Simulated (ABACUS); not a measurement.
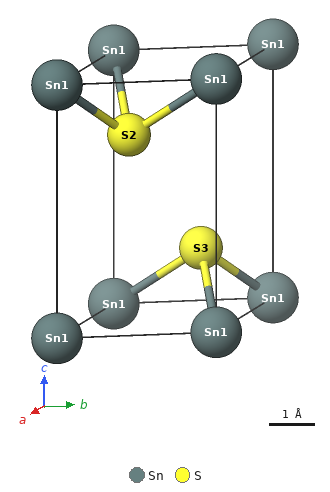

Figure 1. The structure as given in the input (ball-and-stick view of the cell of the calculation, seen slightly off an axis; atoms are numbered from 1 in the order of the input).

Run report: SnS₂, band-structure run

SnS₂ (P-3m1, 3 atoms in the cell), computed with Kohn-Sham DFT of a periodic cell, HLE16, PseudoDojo NC SR 0.4.1 PBE standard, no spin polarisation (ABACUS 3.10.1).

The structure derives from an entry of the Crystallography Open Database. It belongs to a series of runs on one base structure; here: bands on the converged density.

Log:
```
ABACUS v3.10.1

               Atomic-orbital Based Ab-initio Computation at UStc

 ------------------------------------------------------------------------------------

 READING GENERAL INFORMATION
                           global_out_dir = OUT.SnS2/
                           global_in_card = INPUT
                               pseudo_dir = ./
                              orbital_dir =
                                    DSIZE = 4
                                    GSIZE = 1

 READING UNITCELL INFORMATION
                                    ntype = 2
                  lattice constant (Bohr) = 1.88973
              lattice constant (Angstrom) = 1

 READING ATOM TYPE 1
                               atom label = Sn
                      L=0, number of zeta = 1
                      L=1, number of zeta = 1
                      L=2, number of zeta = 1
             number of atom for this type = 1

 READING ATOM TYPE 2
                               atom label = S
                      L=0, number of zeta = 1
                      L=1, number of zeta = 1
                      L=2, number of zeta = 1
             number of atom for this type = 2

                        TOTAL ATOM NUMBER = 3
DIRECT COORDINATES
    atom                   x                   y                   z     mag                  vx                  vy                  vz
taud_Sn1            0.0000000000        0.0000000000        0.0000000000  0.0000        0.0000000000        0.0000000000        0.0000000000
taud_S1            0.6666666667        0.3333333333        0.7500000000  0.0000        0.0000000000        0.0000000000        0.0000000000
taud_S2            0.3333333333        0.6666666667        0.2500000000  0.0000        0.0000000000        0.0000000000        0.0000000000

                          Volume (Bohr^3) = 454.131
                             Volume (A^3) = 67.2952

 Lattice vectors: (Cartesian coordinate: in unit of a_0)
               +3.639                  +0                  +0
              -1.8195            +3.15147                  +0
                   +0                  +0              +5.868
 Reciprocal vectors: (Cartesian coordinate: in unit of 2 pi/a_0)
            +0.274801           +0.158656                  -0
                   -0           +0.317313                  -0
                   +0                  -0           +0.170416
 The esolver type has been set to : ksdft_pw

                PAO radial cut off (Bohr) = 10

 Read in pseudopotential file is Sn.upf
                     pseudopotential type = NC
          exchange-correlation functional = PBE
                 nonlocal core correction = 1
                        valence electrons = 14
                                     lmax = 2
                           number of zeta = 3
                     number of projectors = 6
                           L of projector = 0
                           L of projector = 0
                           L of projector = 1
                           L of projector = 1
                           L of projector = 2
                           L of projector = 2
 XC functional updated to : GGA_XC_HLE16
          exchange-correlation functional = GGA_XC_HLE16
                PAO radial cut off (Bohr) = 10

 Read in pseudopotential file is S.upf
                     pseudopotential type = NC
          exchange-correlation functional = PBE
                 nonlocal core correction = 1
                        valence electrons = 6
                                     lmax = 2
                           number of zeta = 2
                     number of projectors = 6
                           L of projector = 0
                           L of projector = 0
                           L of projector = 1
                           L of projector = 1
                           L of projector = 2
                           L of projector = 2
 XC functional updated to : GGA_XC_HLE16
          exchange-correlation functional = GGA_XC_HLE16
     initial pseudo atomic orbital number = 17

 SETUP THE ELECTRONS NUMBER
            electron number of element Sn = 14
      total electron number of element Sn = 14
             electron number of element S = 6
       total electron number of element S = 12
            AUTOSET number of electrons:  = 26
                           occupied bands = 13
                                   NBANDS = 23
                                   NLOCAL = 27

%%%%%%%%%%%%%%%%%%%%%%%%%%%%%%%%%%%%%%%%%%%%%%%%%%%%%%%%%%%%%%%%%%%%%%%%%%%%%%%%%%%%%%%%%%%%%%%%%%%%%%%%%%
 Warning: the number of valence electrons in pseudopotential > 4 for Sn: [Kr] 4d10 5s2 5p2
 Pseudopotentials with additional electrons can yield (more) accurate outcomes, but may be less efficient.
 If you're confident that your chosen pseudopotential is appropriate, you can safely ignore this warning.
%%%%%%%%%%%%%%%%%%%%%%%%%%%%%%%%%%%%%%%%%%%%%%%%%%%%%%%%%%%%%%%%%%%%%%%%%%%%%%%%%%%%%%%%%%%%%%%%%%%%%%%%%%

 SETUP THE PLANE WAVE BASIS
 energy cutoff for charge/potential (unit:Ry) = 292
            fft grid for charge/potential = [ 40, 40, 64 ]
                        fft grid division = [ 1, 1, 1 ]
        big fft grid for charge/potential = [ 40, 40, 64 ]
                                     nbxx = 102400
                                     nrxx = 102400

 SETUP PLANE WAVES FOR CHARGE/POTENTIAL
                    number of plane waves = 38263
                         number of sticks = 955

 PARALLEL PW FOR CHARGE/POTENTIAL
     PROC   COLUMNS(POT)             PW
        1            955          38263
 --------------- sum -------------------
        1            955          38263
                            number of |g| = 1804
                                  max |g| = 26.407
                                  min |g| = 0

----------- Double Check Mixing Parameters Begin ------------
mixing_type: broyden
mixing_beta: 0.7
mixing_gg0: 1
mixing_gg0_min: 0.1
mixing_ndim: 8
----------- Double Check Mixing Parameters End ------------

 SETUP K-POINTS
                                    nspin = 1
                                   nkstot = 93
K-POINTS DIRECT COORDINATES
 KPOINTS    DIRECT_X    DIRECT_Y    DIRECT_Z  WEIGHT
       1  0.00000000  0.00000000  0.00000000  1.0000
       2  0.05000000  0.00000000  0.00000000  1.0000
       3  0.10000000  0.00000000  0.00000000  1.0000
       4  0.15000000  0.00000000  0.00000000  1.0000
       5  0.20000000  0.00000000  0.00000000  1.0000
       6  0.25000000  0.00000000  0.00000000  1.0000
       7  0.30000000  0.00000000  0.00000000  1.0000
       8  0.35000000  0.00000000  0.00000000  1.0000
       9  0.40000000  0.00000000  0.00000000  1.0000
      10  0.45000000  0.00000000  0.00000000  1.0000
      11  0.50000000  0.00000000  0.00000000  1.0000
      12  0.48333333  0.03333333  0.00000000  1.0000
      13  0.46666667  0.06666667  0.00000000  1.0000
      14  0.45000000  0.10000000  0.00000000  1.0000
      15  0.43333333  0.13333333  0.00000000  1.0000
      16  0.41666666  0.16666666  0.00000000  1.0000
      17  0.40000000  0.20000000  0.00000000  1.0000
      18  0.38333333  0.23333333  0.00000000  1.0000
      19  0.36666666  0.26666666  0.00000000  1.0000
      20  0.35000000  0.30000000  0.00000000  1.0000
      21  0.33333333  0.33333333  0.00000000  1.0000
      22  0.30000000  0.30000000  0.00000000  1.0000
      23  0.26666666  0.26666666  0.00000000  1.0000
      24  0.23333333  0.23333333  0.00000000  1.0000
      25  0.20000000  0.20000000  0.00000000  1.0000
      26  0.16666666  0.16666666  0.00000000  1.0000
      27  0.13333333  0.13333333  0.00000000  1.0000
      28  0.10000000  0.10000000  0.00000000  1.0000
      29  0.06666667  0.06666667  0.00000000  1.0000
      30  0.03333333  0.03333333  0.00000000  1.0000
[... 63 further k points ...]

           k-point number in this process = 24
       minimum distributed K point number = 23

[... K-POINTS CARTESIAN COORDINATES: 24 rows ...]

[... K-POINTS DIRECT COORDINATES: 24 rows ...]

 SETUP PLANE WAVES FOR WAVE FUNCTIONS
     energy cutoff for wavefunc (unit:Ry) = 73
              fft grid for wave functions = [ 40, 40, 64 ]
                    number of plane waves = 5811
                         number of sticks = 271

 PARALLEL PW FOR WAVE FUNCTIONS
     PROC   COLUMNS(POT)             PW
        1            271           5811
 --------------- sum -------------------
        1            271           5811

 SETUP NONLOCAL PSEUDOPOTENTIALS IN PLANE WAVE BASIS
 Sn non-local projectors:
 projector 1 L=0
 projector 2 L=0
 projector 3 L=1
 projector 4 L=1
 projector 5 L=2
 projector 6 L=2
 S non-local projectors:
 projector 1 L=0
 projector 2 L=0
 projector 3 L=1
 projector 4 L=1
 projector 5 L=2
 projector 6 L=2
      TOTAL NUMBER OF NONLOCAL PROJECTORS = 54

 Init Non-Local PseudoPotential table :
 Init Non-Local-Pseudopotential done.

                                     npwx = 4796

 Make real space PAO into reciprocal space.
       max mesh points in Pseudopotential = 1001
     dq(describe PAO in reciprocal space) = 0.01
                                    max q = 1030

 number of pseudo atomic orbitals for Sn is 3
WARNING: norm of atomic wavefunction # 2 of atomic type Sn is 0.999999, renormalized
WARNING: norm of atomic wavefunction # 3 of atomic type Sn is 0.999616, renormalized

 number of pseudo atomic orbitals for S is 2
WARNING: norm of atomic wavefunction # 2 of atomic type S is 0.999996, renormalized

 -------------------------------------------
 NONSELF-CONSISTENT
 -------------------------------------------
                                 init_chg = file
 try to read charge from file
 Read in the charge density: OUT.SnS2//SnS2-CHARGE-DENSITY.restart

 PW ALGORITHM --------------- ION=   1  ELEC=   1--------------------------------

 k(1/93) Iter steps (avg)=18 threshold=1e-07

 k(2/93) Iter steps (avg)=17 threshold=1e-07

 k(3/93) Iter steps (avg)=16 threshold=1e-07

 k(4/93) Iter steps (avg)=17 threshold=1e-07

 k(5/93) Iter steps (avg)=16 threshold=1e-07
 k(6/93) Iter steps (avg)=17 threshold=1e-07
 k(7/93) Iter steps (avg)=16 threshold=1e-07
 k(8/93) Iter steps (avg)=19 threshold=1e-07
 k(9/93) Iter steps (avg)=23 threshold=1e-07
 k(10/93) Iter steps (avg)=22 threshold=1e-07
 k(11/93) Iter steps (avg)=17 threshold=1e-07
 k(12/93) Iter steps (avg)=16 threshold=1e-07
 k(13/93) Iter steps (avg)=23 threshold=1e-07
 k(14/93) Iter steps (avg)=21 threshold=1e-07
 k(15/93) Iter steps (avg)=21 threshold=1e-07
 k(16/93) Iter steps (avg)=20 threshold=1e-07
 k(17/93) Iter steps (avg)=18 threshold=1e-07
 k(18/93) Iter steps (avg)=18 threshold=1e-07
 k(19/93) Iter steps (avg)=17 threshold=1e-07
 k(20/93) Iter steps (avg)=17 threshold=1e-07
 k(21/93) Iter steps (avg)=16 threshold=1e-07
 k(22/93) Iter steps (avg)=18 threshold=1e-07
 k(23/93) Iter steps (avg)=18 threshold=1e-07
 k(24/93) Iter steps (avg)=16 threshold=1e-07
[... levels at 24 k points of this process ...]

 Density error is 0.00000000000
                          Error Threshold = 1.00000000000e-07
----------------------------------------------------------
     Energy           Rydberg                 eV
----------------------------------------------------------
 E_KohnSham     -215.6917144178      -2934.6363274704
 E_KS(sigma->0) -215.6917144177      -2934.6363274699
 E_Harris       -215.6917144178      -2934.6363274704
 E_band         -14.9229396135       -203.0370096529
 E_one_elec     -85.6012094836       -1164.6642046682
 E_Hartree      59.3052883027        806.8898424489
 E_xc           -71.8231058481       -977.2034875907
 E_Ewald        -117.5726873887      -1599.6584776593
 E_entropy(-TS) -0.0000000001        -0.0000000011
 E_descf        0.0000000000         0.0000000000
 E_exx          0.0000000000         0.0000000000
 E_Fermi        0.3891107100         5.2941228086
----------------------------------------------------------

 charge density convergence is achieved
 final etot is -2934.6363275 eV
 EFERMI = 5.2941228086 eV

 STATE ENERGY(eV) AND OCCUPATIONS    NSPIN == 1
 1/24 kpoint (Cartesian) = 0.0000 0.0000 0.0000 (4735 pws)
       1       -19.6179      0.0215054
       2       -19.6179      0.0215054
       3       -19.6034      0.0215054
       4       -19.5829      0.0215054
       5       -19.5829      0.0215054
       6       -9.33424      0.0215054
       7       -7.46098      0.0215054
       8      -0.948823      0.0215054
       9        3.71383      0.0215054
      10        3.71383      0.0215054
      11        3.90647      0.0215054
      12        3.90647      0.0215054
      13        4.30386      0.0215054
      14        6.84806    6.84239e-16
      15        8.89700    1.09236e-33
      16        10.2679    1.35193e-45
      17        10.2679    1.35193e-45
      18        13.9178    2.68278e-77
      19        14.2824    1.82668e-80
      20        14.2824    1.82668e-80
      21        16.0211        0.00000
      22        16.0211        0.00000
      23        16.9008        0.00000

 2/24 kpoint (Cartesian) = 0.013740 0.0079328 0.0000 (4771 pws)
       1       -19.6186      0.0215054
       2       -19.6167      0.0215054
       3       -19.6027      0.0215054
       4       -19.5836      0.0215054
       5       -19.5829      0.0215054
       6       -9.30763      0.0215054
       7       -7.44433      0.0215054
       8      -0.944629      0.0215054
       9        3.44934      0.0215054
      10        3.58297      0.0215054
      11        3.86107      0.0215054
      12        3.98946      0.0215054
      13        4.30913      0.0215054
      14        6.97341    5.57770e-17
      15        9.02585    8.30180e-35
      16        10.2237    3.27075e-45
      17        10.3166    5.10141e-46
      18        13.9568    1.22920e-77
      19        14.1246    4.28702e-79
      20        14.3208    8.47162e-81
      21        15.7901        0.00000
      22        15.9686        0.00000
      23        16.7583        0.00000

 3/24 kpoint (Cartesian) = 0.027480 0.015866 0.0000 (4780 pws)
       1       -19.6208      0.0215054
       2       -19.6135      0.0215054
       3       -19.6005      0.0215054
       4       -19.5856      0.0215054
       5       -19.5830      0.0215054
       6       -9.22838      0.0215054
       7       -7.39599      0.0215054
       8      -0.937009      0.0215054
       9        2.91716      0.0215054
      10        3.35627      0.0215054
      11        3.61702      0.0215054
      12        4.07995      0.0215054
      13        4.30749      0.0215054
      14        7.23496    2.98272e-19
      15        9.33160    1.83434e-37
      16        10.1752    8.63891e-45
      17        10.4496    3.57317e-47
      18        13.6593    4.71785e-75
      19        14.1435    2.93919e-79
      20        14.4271    1.01130e-81
      21        15.4144        0.00000
      22        15.9142        0.00000
      23        16.5711        0.00000

 4/24 kpoint (Cartesian) = 0.041220 0.023798 0.0000 (4790 pws)
       1       -19.6247      0.0215054
       2       -19.6087      0.0215054
       3       -19.5971      0.0215054
       4       -19.5882      0.0215054
       5       -19.5828      0.0215054
       6       -9.09832      0.0215054
       7       -7.32088      0.0215054
       8      -0.942350      0.0215054
       9        2.30643      0.0215054
      10        3.10422      0.0215054
      11        3.24407      0.0215054
      12        4.12744      0.0215054
      13        4.28355      0.0215054
      14        7.42468    6.71062e-21
      15        9.58895    1.06705e-39
      16        10.3558    2.33013e-46
      17        10.6295    9.76995e-49
      18        13.1753    7.54296e-71
      19        14.2498    3.50208e-80
      20        14.5884    4.01145e-83
      21        15.2282    1.11133e-88
      22        15.9978        0.00000
      23        16.4044        0.00000

 5/24 kpoint (Cartesian) = 0.054960 0.031731 0.0000 (4796 pws)
       1       -19.6302      0.0215054
       2       -19.6036      0.0215054
       3       -19.5953      0.0215054
       4       -19.5885      0.0215054
       5       -19.5816      0.0215054
       6       -8.92090      0.0215054
       7       -7.22756      0.0215054
       8      -0.991568      0.0215054
       9        1.72577      0.0215054
      10        2.83080      0.0215054
      11        2.84963      0.0215054
      12        4.13619      0.0215054
      13        4.23322      0.0215054
      14        7.41651    7.90167e-21
      15        9.73134    6.18508e-41
      16        10.7881    4.09696e-50
      17        10.8055    2.89216e-50
      18        12.7179    7.08015e-67
      19        14.2582    2.96232e-80
      20        14.8237    3.62784e-85
      21        15.4214        0.00000
      22        16.2731        0.00000
      23        16.2731        0.00000

 6/24 kpoint (Cartesian) = 0.068700 0.039664 0.0000 (4790 pws)
       1       -19.6366      0.0215054
       2       -19.5998      0.0215054
       3       -19.5976      0.0215054
       4       -19.5840      0.0215054
       5       -19.5785      0.0215054
       6       -8.70180      0.0215054
       7       -7.12865      0.0215054
       8       -1.12551      0.0215054
       9        1.25192      0.0215054
      10        2.44310      0.0215054
      11        2.60934      0.0215054
      12        4.11772      0.0215054
      13        4.15148      0.0215054
      14        7.24135    2.62485e-19
      15        9.84010    7.02613e-42
      16        10.9333    2.24591e-51
      17        11.2279    6.19617e-54
      18        12.3341    1.52691e-63
      19        14.3608    3.80817e-81
      20        15.1831    2.74284e-88
      21        15.8982        0.00000
      22        16.2016        0.00000
      23        16.7196        0.00000

[... levels at 18 further k points ...]

 --------------------------------------------
 !FINAL_ETOT_IS -2934.636327470427 eV
 --------------------------------------------

 Output bands in file: OUT.SnS2/BANDS_1.dat
```

The run was set up as follows.

The input:
```
INPUT_PARAMETERS
suffix              SnS2
calculation         nscf
basis_type          pw
pseudo_dir          ./
symmetry            -1
dft_functional      GGA_XC_HLE16
ecutwfc             73.0
pseudo_rcut         10
nspin               1
nbands              23
ks_solver           dav
smearing_method     fd
smearing_sigma      0.00367493
scf_thr             1e-08
scf_nmax            100
mixing_type         broyden
mixing_beta         0.7
init_chg            file
pw_diag_thr         1e-07
out_band            1
kpar                4
```

File STRU:
```
ATOMIC_SPECIES
Sn 118.7100 Sn.upf
S 32.0600 S.upf

LATTICE_CONSTANT
1.8897261246

LATTICE_VECTORS
3.6390000000 0.0000000000 0.0000000000
-1.8195000000 3.1514664444 0.0000000000
0.0000000000 0.0000000000 5.8680000000

ATOMIC_POSITIONS
Direct

Sn
0.0
1
0.0000000000 0.0000000000 0.0000000000 1 1 1

S
0.0
2
0.6666666667 0.3333333333 0.7500000000 1 1 1
0.3333333333 0.6666666667 0.2500000000 1 1 1
```

File KPT:
```
K_POINTS
12
Line
0.00000000 0.00000000 0.00000000 10 // G
0.50000000 0.00000000 0.00000000 10 // M
0.33333333 0.33333333 0.00000000 10 // K
0.00000000 0.00000000 0.00000000 10 // G
0.00000000 0.00000000 0.50000000 10 // A
0.50000000 0.00000000 0.50000000 10 // L
0.33333333 0.33333333 0.50000000 10 // H
0.00000000 0.00000000 0.50000000 1 // A
0.50000000 0.00000000 0.50000000 10 // L
0.50000000 0.00000000 0.00000000 1 // M
0.33333333 0.33333333 0.00000000 10 // K
0.33333333 0.33333333 0.50000000 1 // H
```

Launched with:
```bash
OMP_NUM_THREADS=1 mpirun -np 4 abacus > log
```

Results in brief:

```json
{"quantity": "outcome", "value": "converged"}
{"quantity": "space group (tolerance 0.01 Å)", "value": "P-3m1 (164)"}
{"quantity": "electrons treated", "value": "26"}
{"quantity": "Fermi energy of the self-consistent step", "value": "5.291 eV"}
{"quantity": "gap on the band path", "value": "1.95 eV"}
{"quantity": "hardware", "value": "4 threads of Intel Xeon @ 2.90GHz (Ice Lake), 16 GiB of memory available, shared host"}
{"quantity": "wall time", "value": "21 s (CPU time 82 s)"}
{"quantity": "peak memory", "value": "0.56 GiB"}
```
